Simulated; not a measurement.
**HgO: density, localisation and related maps**

The calculation's input:

```
crystal:
  lattice:
    - [3.5669566609, 0.0, 0.0]
    - [-1.7834783305, 3.0890750825, 0.0]
    - [0.0, 0.0, 8.7430102683]
  atoms:
    - { symbol: Hg, position: [0.7584097879, 0.7584097879, 0.0] }
    - { symbol: Hg, position: [0.2415902121, 0.0, 0.6666666667] }
    - { symbol: Hg, position: [0.0, 0.2415902121, 0.3333333333] }
    - { symbol: O, position: [0.4620880827, 0.4620880827, 0.5] }
    - { symbol: O, position: [0.5379119173, 0.0, 0.1666666667] }
    - { symbol: O, position: [0.0, 0.5379119173, 0.8333333333] }
kpoints:
  mp_grid: { grid: [6, 6, 2] }
  band_path:
    path:
      - [0.0, 0.0, 0.0]
      - [0.5, 0.0, 0.0]
      - [0.3333333333, 0.3333333333, 0.0]
      - [0.0, 0.0, 0.5]
      - [0.5, 0.0, 0.5]
      - [0.3333333333, 0.3333333333, 0.5]
      - [0.0, 0.203125, -0.395833]
      - [-0.072917, 0.026042, 0.0]
      - [0.0, 0.0, 0.1]
    npoints: 1
hamiltonian:
  xc: hse06
scf:
  occupations: { method: fixed }
  n_extra_bands: 5
output:
  forces: true
  stress: true
  eigenvalues: true
  write_density: true
  write_potential: true
  elf: true
  volumetric_format: npy
```

Command:

```sh
dft run input.yaml --threads 4 --pin off --max-ram 5529MiB --backend cpu --events-out ev --progress --plain --runs-dir out
```

Below, planes, directions and counts refer to the conventional cell (a = 3.57 Å, b = 3.57 Å, c = 8.74 Å, α = 90.00°, β = 90.00°, γ = 120.00°).

Space group P3₂21; a cell that goes back to a database of computed crystals (as listed there, or changed since), not necessarily the ambient phase; started from the database structure prototype, which need not be the ambient phase.

These are results of DFT, HSE06, plane waves, PAW, not measurements.

The density is the valence pseudo-density of a PAW calculation; it isn't the true density close to the nuclei.

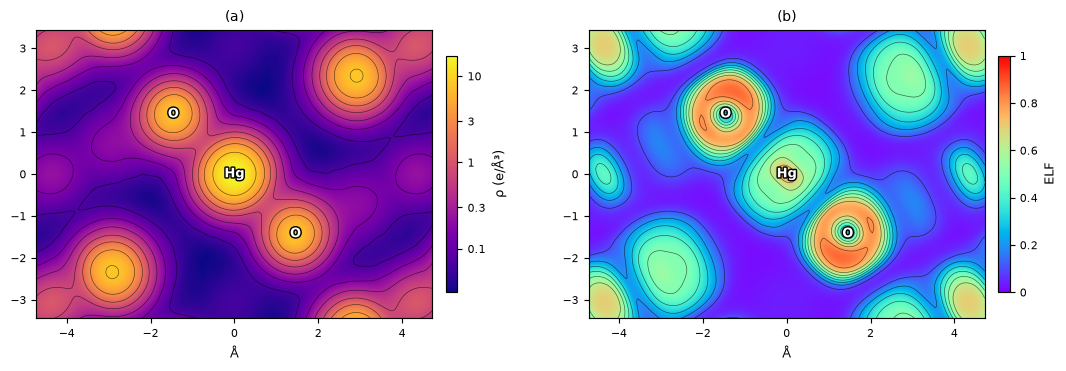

Figure 1. (a) valence electron density; (b) electron localisation function on the (110) plane of the conventional cell.

Q: What do the fields say about this system?

A:
- The plane passes through Hg and O nuclei.
- Atoms just off the plane (Hg, 0.5 Å away and O, 0.7 Å away) can leave unmarked features too.
- Hg–O (2.04 Å): the density is about 0.88 e/Å³ at the midpoint; the ELF peaks at about 0.80 in the valence shell of O, 0.6 Å from its nucleus, and drops to about 0.20 between the two atoms (no shared electron pair shows on this line).
- Between the atoms the lowest density in this plane is 0.03 e/Å³.
- The ELF also peaks beside O, away from the bonds: lone-pair regions.
- The features right at Hg lie inside the PAW spheres, where the map follows smoothed inner orbitals and isn't to be read closely.

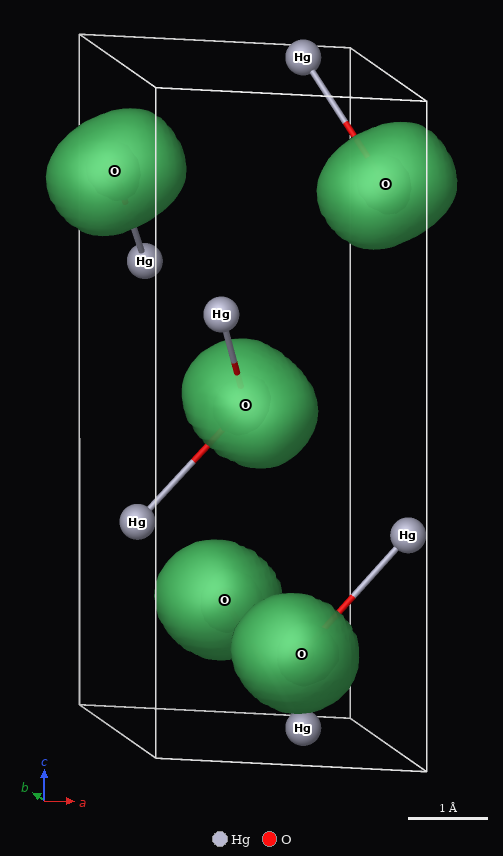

Figure 2. Isosurface of the ELF at 0.7 (green), seen slightly off an axis. Core shells and regions of very low density are left out. Sticks mark near contacts.

Q: What do the ELF domains correspond to?

A: At this value the surface marks out three regions wrapped around O (the valence shell of each), counted in one cell of 6 atoms. Regions shared between cells count once.

Q: Does the calculation make it a metal, or give it a gap?

A: It is gapped, with a Kohn–Sham gap of 2.4 eV at the computed k-points (the band edges may lie off the mesh, which would make the gap smaller).

Run time: the HSE06 single point behind this (6 atoms in its input) took 61 s (wall time) on 4 threads of Arm Neoverse V2, with a peak memory of 1.6 GiB. The host was shared, so the time is rough. The program was a development build.
